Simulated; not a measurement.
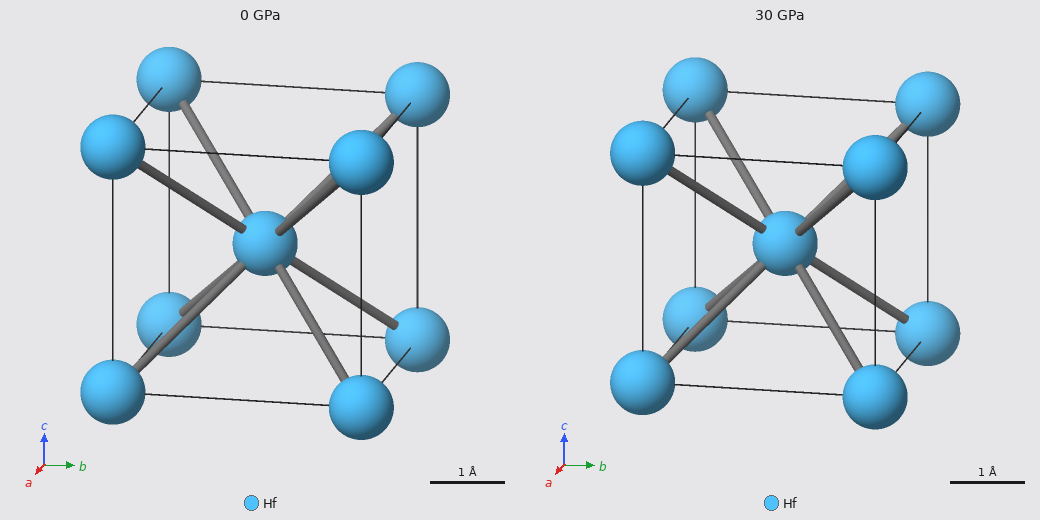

Hf, body-centred cubic (W type), space group Im-3m (No. 229), relaxed (cell and atoms) under a series of hydrostatic pressures; the conventional cell is drawn at the lowest and the highest, to one scale (sticks follow a distance rule). The start was a structure as deposited in the Crystallography Open Database. This isn't the form of Hf at room conditions, which is hcp.

Alike in all runs: unnamed code; functional LDA; potentials built-in PAW; cutoff 420 eV; k mesh 10 × 10 × 10 on the run's cell of 1 atom; occupations fermi-dirac, width 0.05 eV; no spin polarisation; no spin-orbit coupling.

| pressure (GPa) | volume (Å³/atom) | a (Å) |
| --- | --- | --- |
| 0.0 | 20.423 | 3.444 |
| 2.0 | ? | ? |
| 5.0 | 19.552 | 3.394 |
| 10.0 | 18.797 | 3.350 |
| 20.0 | 17.659 | 3.281 |
| 30.0 | 16.741 | 3.223 |

What equation of state do the given rows imply, and what volume does it predict for the missing row?

Answer. The fit gives V0 = 20.42 Å³/atom, B0 = 105 GPa and B0′ = 3.7, which puts the volume at 2.0 GPa at 20.05 Å³/atom. The run gave volume 20.063 Å³/atom; a 3.424 Å.

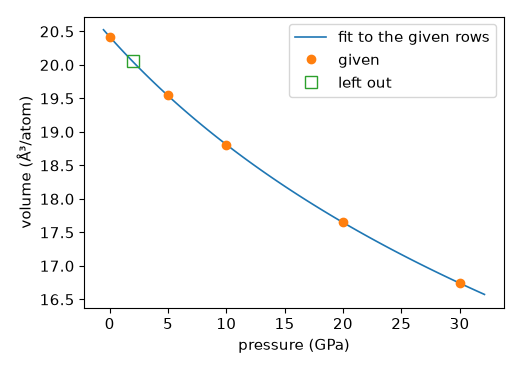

Volume against pressure, with the fit. The structure was kept in its own symmetry, so a change to another phase within this range wouldn't be seen.

Caveat: the plane-wave basis is chosen anew once the cell has moved, so the energies of steps on either side of that aren't comparable; spin-orbit coupling is left out, which matters for Hf, if less for volumes and forces than for levels.

Run times: 6 timed runs behind this (LDA cell relaxation) took 4.5 to 5.9 s of wall time each (median 5 s), on 2 threads of Arm Neoverse V1. Launch command: `dft run input.yaml --threads 2 --pin off --max-ram 5632MiB --backend cpu --events-out ev --progress --plain --runs-dir out`. The hosts were shared, so the times are rough. The program was a development build.
